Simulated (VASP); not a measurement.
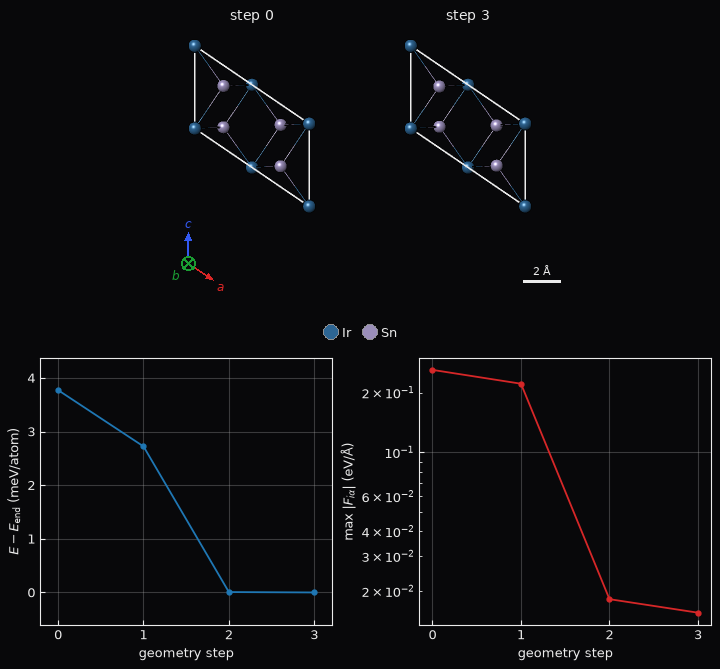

First and last geometry of a relaxation of a crystal of Sn2Ir (set up in P-1), with the history of the run. Style: ball-and-stick. Shown: the conventional cell (2 times the calculation's cell), along the b axis. Lengths and directions refer to the drawn axes.

The run lets the atoms move in a fixed cell, from a strained start.

Level of theory: Kohn-Sham DFT of a periodic cell, revPBE, VASP PAW PBE potentials, recommended in VASP.

The input:
```python
from ase.calculators.vasp import Vasp
from ase.io import read
from ase.optimize import BFGS

atoms = read('Sn2Ir.cif')
calc = Vasp(
    directory='calc',
    xc='revpbe',
    pp='PBE',
    setups='recommended',
    prec='Accurate',
    encut=520,
    ediff=1e-07,
    ismear=1,
    sigma=0.1,
    lreal=False,
    lasph=True,
    nelm=80,
    algo='Fast',
    isif=2,
    lwave=False,
    lcharg=False,
    kpts=[7, 7, 7],
    gamma=True,
)
atoms.calc = calc
opt = BFGS(atoms, trajectory='relax.traj')
converged = opt.run(fmax=0.01, steps=40)
print('converged:', converged)

print('energy (eV):', atoms.get_potential_energy())
print('free energy (eV):', atoms.get_potential_energy(force_consistent=True))
print('forces (eV/A):')
print(atoms.get_forces())
print('stress (eV/A^3, Voigt):', atoms.get_stress())
print('Fermi level (eV):', calc.get_fermi_level())
print('cell (A, degrees):', atoms.cell.cellpar())
print('volume (A^3):', atoms.get_volume())
print('scaled positions:')
print(atoms.get_scaled_positions())
```

Command:
```bash
python run.py
```

Question: What do the curves and the structures tell?

Answer: The run was cut off at its time limit before it had confirmed the relaxation, so the last structure need not be the relaxed one. The largest moves, 0.033 Å, are those of Sn atoms. Ir stays in place. The cell doesn't change. Among the contacts that change: Ir–Sn 2.809 → 2.781 Å, Ir–Sn 2.701 → 2.724 Å, Ir–Sn 2.755 → 2.750 Å. The space group stays P-1 (No. 2). Over 3 geometry steps the energy falls by 3.8 meV per atom. Largest force component: 0.26 eV/Å at the start, 0.016 eV/Å at the end. It ran on 1 thread of Intel(R) Xeon(R) Platinum 8259CL CPU @ 2.50GHz (Skylake/Cascade Lake), on a shared host.

The revPBE relaxation behind this (3 atoms in its input) was stopped at its time limit after 25 min of wall time on one MPI rank of Intel Xeon Platinum 8259CL (Skylake/Cascade Lake). The machine was shared with other jobs.
